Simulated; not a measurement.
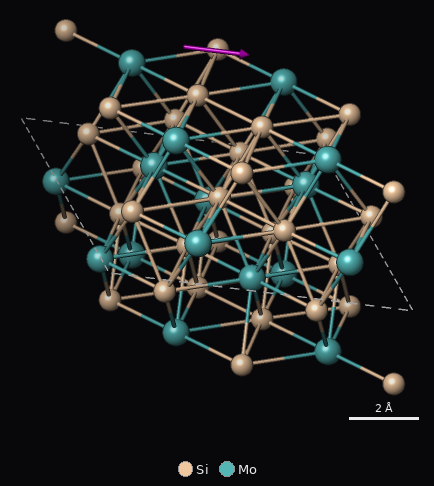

Solid Si$_{2}$Mo (P6_222): the crystal above a cut along the (0 0 1) plane of the conventional cell (between a plane of Mo/Si below and one of Mo/Si above, 2.19 Å apart) is slid rigidly by fractions of an in-plane lattice vector 4.58 Å long (a generalised stacking fault). One cut stands in each cell, which starts 13.2 Å high; nothing is relaxed, and the dashed outline marks the cut, the arrow on top the direction of slip. The picture shows the perfect crystal around the cut (dashed). Style: ball-and-stick. Shown: the layers on both sides of the cut, obliquely from above.

The calculation used an electronic-structure code, DFT r2SCAN, scalar-relativistic, plane waves, PAW. (plane-wave cutoff 500 eV; k-point mesh 8 × 8 × 3; occupations gaussian; smearing width 0.03 eV; no spin polarisation). Energies (free energies at the smearing named) are counted from the relaxed crystal.

Input file:
```yaml
crystal:
  lattice:
    - [-4.5839769341, 0.0, 0.0]
    - [2.2919884671, -3.9698404753, 0.0]
    - [0.0, 0.0, 13.1536827382]
  atoms:
    - { symbol: Si, position: [0.836139628, 0.163860372, 0.4166666667] }
    - { symbol: Si, position: [0.836139628, 0.163860372, 0.9166666667] }
    - { symbol: Si, position: [0.672279256, 0.836139628, 0.0833333333] }
    - { symbol: Si, position: [0.672279256, 0.836139628, 0.5833333333] }
    - { symbol: Si, position: [0.163860372, 0.327720744, 0.25] }
    - { symbol: Si, position: [0.163860372, 0.327720744, 0.75] }
    - { symbol: Si, position: [0.163860372, 0.836139628, 0.4166666667] }
    - { symbol: Si, position: [0.163860372, 0.836139628, 0.9166666667] }
    - { symbol: Si, position: [0.327720744, 0.163860372, 0.0833333333] }
    - { symbol: Si, position: [0.327720744, 0.163860372, 0.5833333333] }
    - { symbol: Si, position: [0.836139628, 0.672279256, 0.25] }
    - { symbol: Si, position: [0.836139628, 0.672279256, 0.75] }
    - { symbol: Mo, position: [0.5, 0.0, 0.25] }
    - { symbol: Mo, position: [0.5, 0.0, 0.75] }
    - { symbol: Mo, position: [0.0, 0.5, 0.0833333333] }
    - { symbol: Mo, position: [0.0, 0.5, 0.5833333333] }
    - { symbol: Mo, position: [0.5, 0.5, 0.4166666667] }
    - { symbol: Mo, position: [0.5, 0.5, 0.9166666667] }
basis:
  ecutwfc: 500
kpoints:
  mp_grid: { grid: [8, 8, 3] }
hamiltonian:
  xc: r2scan
scf:
  occupations: { method: gaussian, width: 0.03 }
output:
  forces: true
  stress: true
  eigenvalues: true
  write_density: true
  write_potential: true
  elf: true
  volumetric_format: npy
```

Run as
```bash
dft run input.yaml --threads 2 --pin off --max-ram 5120MiB --backend cpu --events-out ev --progress --plain --runs-dir out
```

Q: Predict the energy profile (the slip: 0.00, 0.10, 0.20, 0.30, 0.40, 0.60, 0.80, 1.00).

A:
| slip (fraction of the lattice vector) | γ (mJ/m²) |
| --- | --- |
| 0.00 | 0 |
| 0.10 | 833 |
| 0.20 | 2635 |
| 0.30 | 2637 |
| 0.40 | 966 |
| 0.60 | 966 |
| 0.80 | 2635 |
| 1.00 | 0 |

Points that are alike by symmetry were computed once.

The curve starts and ends at zero, since a full lattice vector restores the crystal. Its highest computed point is 2637 mJ/m² at slip 0.30. The points are too sparse to place its extrema closely. Relaxation across the fault would lower the values. The band gap on the mesh, 0.16 eV in the reference, closes at 0.20, 0.30.

Time and hardware: 5 of the runs behind this (r2SCAN single point; inputs of 18 atoms) took 40 s to 3.8 min of wall time each (median 2.8 min), on 2 threads of Intel Xeon Platinum 8259CL (Skylake/Cascade Lake). The hosts were shared, and the program was a development build.
